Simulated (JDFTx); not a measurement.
## Energy of Sb along an even scaling of the cell

System: Sb (1 atom in the cell).
Method: Kohn-Sham DFT of a periodic cell, PBE, PseudoDojo-SR-PBE-0.5-standard, no spin polarisation (JDFTx 1.7.0 (patched build)).

The 7 runs differ only in the geometry, by an even scaling of the cell at fixed fractional positions. The structure derives from an entry of the Crystallography Open Database.

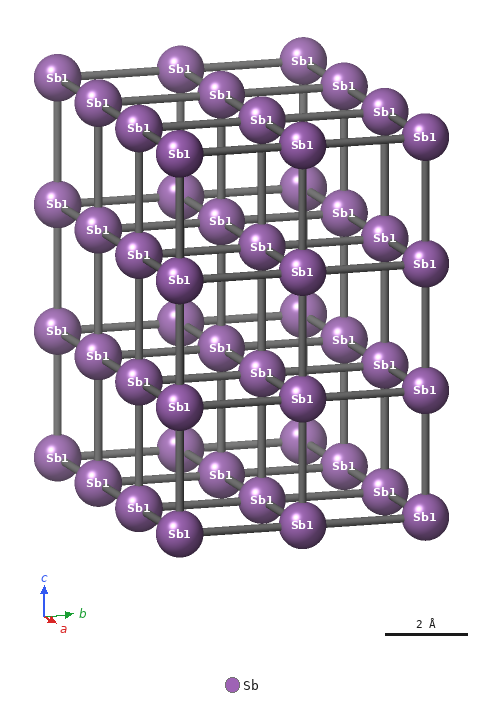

Figure 1. The structure of run 4 (ball-and-stick view of the cell of the calculation, repeated 3 × 2 × 3, seen slightly off an axis; atoms are numbered from 1 in the order of the input).

## Input of run 4
```
lattice \
    5.9715345538     0.0000000000     0.0000000000 \
    0.0000000000     5.9715345538     0.0000000000 \
    0.0000000000     0.0000000000     5.9715345538
coords-type Lattice
ion Sb     0.0000000000     0.0000000000     0.0000000000 1

ion-species pseudo/Sb.upf
elec-cutoff 40
elec-ex-corr gga-PBE
kpoint-folding 8 8 8
elec-smearing Fermi 0.0018374661
elec-n-bands 13
electronic-SCF nIterations 100 energyDiffThreshold 1e-08
electronic-minimize nIterations 30 energyDiffThreshold 1e-7
forces-output-coords Cartesian

dump-name run.$VAR
dump End Ecomponents EigStats BandEigs Kpoints Forces Stress
```

Command:
```bash
jdftx -c 1 -i Sb.in -o Sb.out
```

Lattice vectors (Å) and fractional positions of run 4:
```
   3.160000    0.000000    0.000000
   0.000000    3.160000    0.000000
   0.000000    0.000000    3.160000
Sb  0.000000  0.000000  0.000000
```

Run 3 differs from it as follows:
```diff
-    5.9715345538     0.0000000000     0.0000000000 \
-    0.0000000000     5.9715345538     0.0000000000 \
-    0.0000000000     0.0000000000     5.9715345538
+    5.9314559332     0.0000000000     0.0000000000 \
+    0.0000000000     5.9314559332     0.0000000000 \
+    0.0000000000     0.0000000000     5.9314559332
```

## Results, with one run withheld

```tsv
run	volume per atom (Å³)	free energy per atom, from the lowest run given (meV)	pressure (GPa)
1	29.661	1.87	1.02
2	30.292	0.00	−0.24
3	30.923	?	?
4	31.554	9.62	−2.32
5	32.186	20.10	−3.19
6	32.817	33.85	−3.96
7	33.448	50.47	−4.64
```

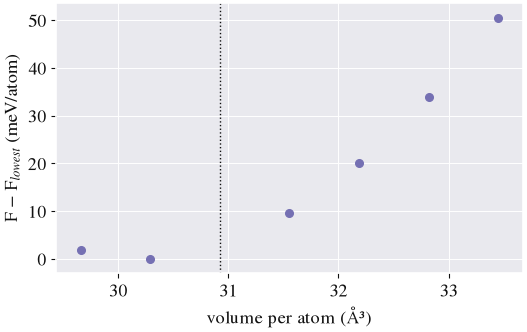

Figure 2. Free energy per atom of the runs given; the dotted line marks run 3.

Fit the runs given and predict run 3.

A cubic polynomial in V^(−2/3) (the Birch–Murnaghan form), fitted to the 6 runs given, misses them by at most 0.02 meV per atom. With x = V^(−2/3) − 0.10002 Å⁻², it reads F = 10.441 − 6821.8 x + 1.1015e+06 x² + 3.403e+06 x³ (meV per atom). At run 3 it gives 2.76 meV per atom, and the run itself gives 2.75. The slope of the fit gives a pressure −dF/dV of −1.24 GPa there, and the run prints −1.33 GPa. The two needn't agree exactly: the fit is approximate, and the printed stress carries an error of its own. The fit has its minimum at 30.219 Å³ per atom, where V d²F/dV² gives 56.7 GPa: the bulk modulus at this level, since symmetry fixes the shape and the positions.

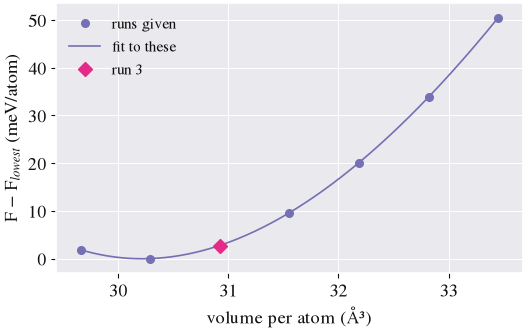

Figure 3. The fit and the withheld run.

## Some lines of the output (run 3)
```
[...]
unit cell volume = 208.681
     Etot =      -80.3454293160089605
        F =      -80.3456938295071978
	HOMO-LUMO gap: +0.009279
	Optical gap  : +0.025747 at state 25 ( [ +0.250000 +0.250000 +0.250000 ] spin 0 )
```

Timing: 6 timed runs behind this (PBE equation of state) took 42 to 45 s of wall time each (median 43 s), on one thread of Arm Neoverse V1. The hosts were shared, so the times are rough.
